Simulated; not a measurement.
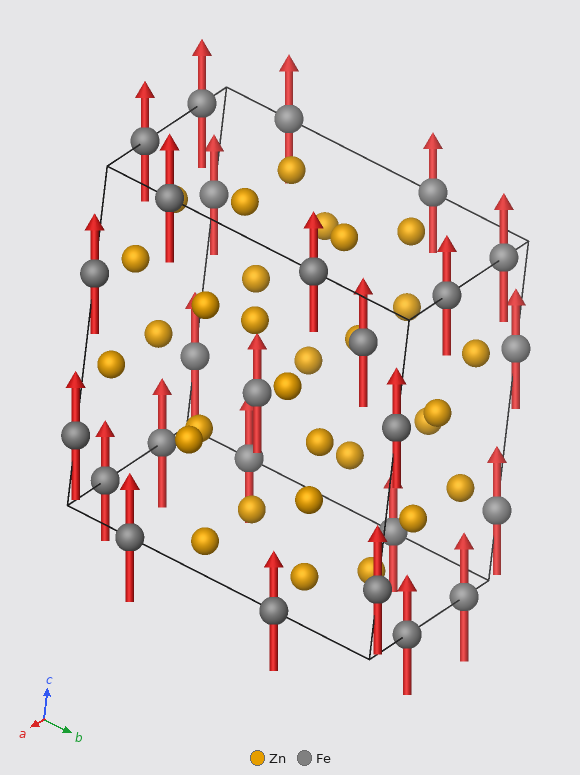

A spheres-only rendering, viewed slightly off an axis. Atoms at the boundary of the simulation cell (the box) are drawn once for each face, edge or corner they touch. Arrows are the site magnetic moments above 0.25 μB; longer means larger, and red and blue are up and down (without spin-orbit coupling the axis itself is arbitrary).

This is the state reached for Zn9Fe4. Method used: DFT PBE, scalar-relativistic, plane waves, PAW. It ran with cutoff 420 eV, 6×6×6 k-mesh, Gaussian smearing of 0.1 eV, collinear spins.

**Name the magnetic order and give the moments.**

Ferromagnetic (within this cell). Site moments: 8 Fe +2.0 to +2.4 μB. The net spin moment of the whole cell is 17.2 μB, including what lies between the atoms and on sites without an arrow.

Origin of the cell: a structure listed in the Materials Project. Relaxation method: DFT PBE, scalar-relativistic, plane waves, PAW.

Time and hardware: the PBE cell relaxation behind this (26 atoms in its input) took 17 min (wall time) on 4 threads of Arm Neoverse V1, with a peak memory of 2.9 GiB. The host was shared, and the program was a development build.
